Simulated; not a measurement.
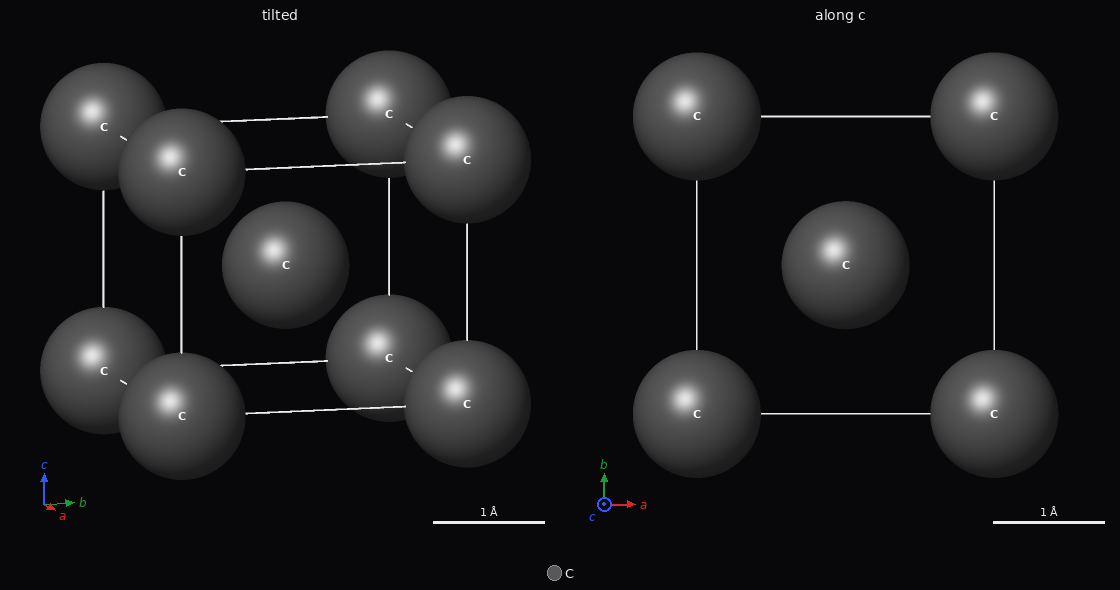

Shown here is a spheres-only view of the crystal, taken slightly off an axis and along the c axis. Atoms at the boundary of the conventional unit cell (the box) are drawn once for each face, edge or corner they touch.

Q: How many atoms make up the cell?

A: 2 (carbon), counting shared atoms by their share.

Q: State the lattice type.

A: Body-centred tetragonal.

Q: Identify the space group.

A: I4/mmm (No. 139), with C on 2a.

Its origin is a structure listed in the Materials Project, with elements exchanged, so it need not be a known form of the compound. The cell was then strained or its atoms displaced on purpose. A calculation with the program used it as input.

At this level of theory the cell isn't at rest (stretched, at -28 GPa), so its distances can differ from those at equilibrium, the more so the softer the solid.

Timing: the PBEsol single point behind this needed 6.5 s on one thread (processor not recorded). The command was `dft run input.yaml --threads 1 --pin off --max-ram 1331MiB --backend cpu --events-out ev --progress --plain --runs-dir out`. The program was a development build.
